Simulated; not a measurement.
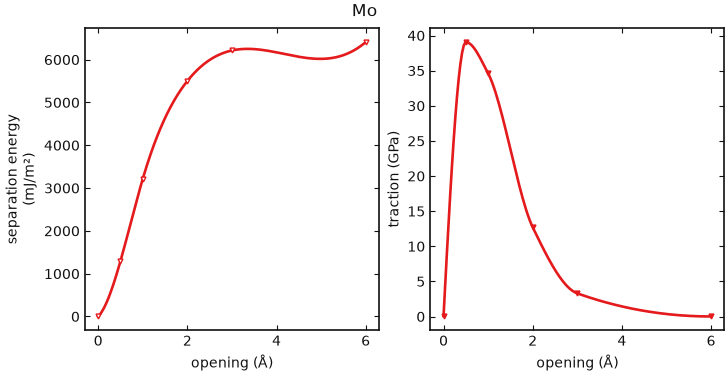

The picture above shows the separation energy and traction against opening for Mo, space group Im-3m (No. 229).

Cell as given: a = 2.710 Å, b = 2.710 Å, c = 8.851 Å, α = 90.00°, β = 90.00°, γ = 109.47°; 4 atoms.

How it was computed, with an electronic-structure code: rigid opening of a crystal across a plane by lengthening cell vector c along the normal, one cut a cell, unrelaxed, by plane-wave density functional theory with PAW datasets, free energies less that of the undisturbed cell; scalar-relativistic. Level: PBEsol, no spin polarisation.

wave cutoff 420 eV; k mesh 23×23×7; occupations Gaussian; smearing width 0.15 eV; k shift (0, 0, 0) (mesh steps); start relaxed; height of the cut 0 (fraction of cell vector c).

Tabulate the plotted points.

| opening (Å) | separation energy (mJ/m²) | traction (GPa) |
| --- | --- | --- |
| 0.0 | 0.0 | 0.07 |
| 0.5 | 1296.6 | 39.06 |
| 1.0 | 3216.3 | 34.61 |
| 2.0 | 5502.0 | 12.71 |
| 3.0 | 6214.6 | 3.30 |
| 6.0 | 6409.3 | 0.01 |

Cost: 6 of the runs behind this (PBEsol single point; inputs of 4 atoms) took 96 s to 3.2 min of wall time each (median 2.3 min), on 2 threads of AMD EPYC (Zen 3). The hosts were shared with other jobs. The program was a development build.
